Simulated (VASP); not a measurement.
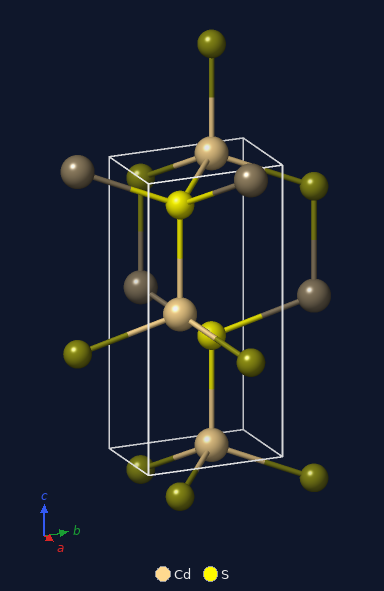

CdS, wurtzite, space group P6₃mc (No. 186), a = 4.150 Å, b = 4.150 Å, c = 6.737 Å, α = 90.00°, β = 90.00°, γ = 120.00°. Crystal structure, ball-and-stick style, seen slightly off an axis. The wireframe shows the conventional unit cell. The first bonded neighbours in the surrounding cells are also shown, in fainter colours. This one geometry was run with nine functionals. The cell is a structure as deposited in the Crystallography Open Database.

Alike in all runs: VASP 6.6.1; cutoff 520 eV; k mesh 7 × 7 × 4 on the run's cell of 4 atoms; occupations fermi-dirac, width 0.05 eV; no spin polarisation; no spin-orbit coupling. LDA runs use LDA potentials, the others PBE ones. One further level without a band path is left out.

| level | pressure (GPa) | gap (eV) |
| --- | --- | --- |
| LAK | 3.9 | 2.01 |
| BLYP | 5.7 | 1.16 |
| RPBE | 4.6 | 1.38 |
| SCAN | 0.3 | 1.58 |
| AM05 | 0.0 | 1.18 |
| MS2 | 0.9 | 1.55 |
| LDA | -2.7 | 0.94 |
| revTPSS | 1.6 | 1.34 |
| rSCAN | ? | ? |

**What does rSCAN give?**

Pressure 0.8 GPa; gap 1.62 eV. That is between SCAN and MS2 in pressure.

**Order the levels by the equilibrium volume that these pressures point to, smallest first.**

LDA (-2.7 GPa), AM05 (0.0 GPa), SCAN (0.3 GPa), rSCAN (0.8 GPa), MS2 (0.9 GPa), revTPSS (1.6 GPa), LAK (3.9 GPa), RPBE (4.6 GPa), BLYP (5.7 GPa). A higher pressure at one volume points to a larger equilibrium volume, as long as the bulk moduli are alike; rows a few tenths of a GPa apart can't be told apart.

Gaps are the least found on the k-mesh or band path.

Caveat: rows whose functional differs from that of their potentials carry a shift in pressure and volume, which can reorder them.

Time and hardware: 9 timed runs behind this (inputs of 4 atoms) took 85 s to 12 min of wall time each (median 4.5 min), on one MPI rank of various AMD EPYC and Intel Xeon processors. Of these: LDA band structure, 85 s; RPBE band structure, 2.7 min; AM05 band structure, 2.9 min; revTPSS band structure, 5.5 min; SCAN band structure, 8.1 min; rSCAN band structure, 12 min. Launch command: `mpirun -np 1 vasp_std > vasp.out`. Each time covers all that its run computed. The hosts were shared with other jobs.
